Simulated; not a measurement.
System: BaLiF₃, space group Pm-3m (No. 221).

Input of the run:
```
crystal:
  lattice:
    - [3.9583220723, 0.0, 0.0]
    - [0.0, 3.9583220723, 0.0]
    - [0.0, 0.0, 3.9583220723]
  atoms:
    - { symbol: Ba, position: [0.0, 0.0, 0.0] }
    - { symbol: Li, position: [0.5, 0.5, 0.5] }
    - { symbol: F, position: [0.0, 0.5, 0.5] }
    - { symbol: F, position: [0.5, 0.5, 0.0] }
    - { symbol: F, position: [0.5, 0.0, 0.5] }
kpoints:
  mp_grid: { grid: [6, 6, 6] }
hamiltonian:
  xc: pbesol
scf:
  occupations: { method: fixed }
phonons:
  method: dfpt
  dielectric: true
  qpoints: [[0, 0, 0]]
  rigid_motions: translations
```

Command:
```bash
dft run input.yaml --threads 4 --pin off --max-ram 5529MiB --backend cpu --events-out ev --progress --plain --runs-dir out
```

How it was computed, with an electronic-structure code: Born effective charges by linear response at the zone centre, in units of the proton charge, Cartesian axes of the given cell; DFT, PBEsol, plane waves, PAW. Level: PBEsol, no spin polarisation.

periodic directions 3; potentials PAW; wave cutoff 420 eV; k mesh 6×6×6.

Describe the result: the mean Born effective charge of each atom. The cases: Ba; Li; F 1; F 2; F 3.

The largest in size is that of Ba, 2.78 e, and the charges add up to 0.00 e. F 1, F 2 and F 3 are equally anisotropic; for F 1: its diagonal components run from −1.40 to −1.03 e.

| atom | mean Born effective charge (e) | Born charge xx (e) | Born charge zz (e) |
| --- | --- | --- | --- |
| Ba | 2.780 | 2.780 | 2.780 |
| Li | 1.047 | 1.047 | 1.047 |
| F 1 | −1.276 | −1.032 | −1.398 |
| F 2 | −1.276 | −1.398 | −1.032 |
| F 3 | −1.276 | −1.398 | −1.398 |

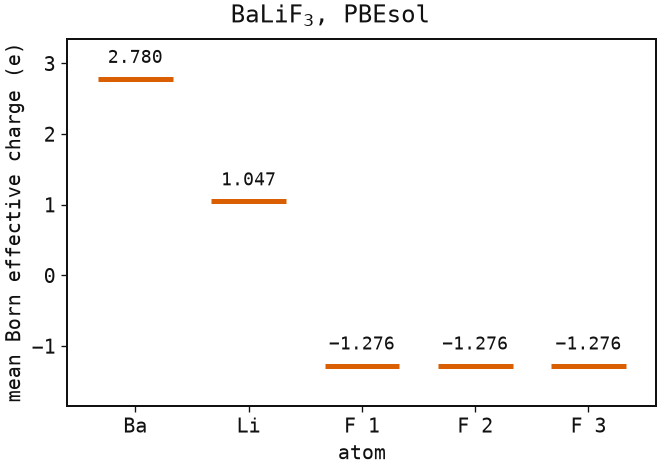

The PBEsol phonon run behind this took 14 s on 4 threads of Intel Xeon 6975P-C (Granite Rapids), with a peak memory of 0.79 GiB. The host was shared with other jobs. The program was a development build.
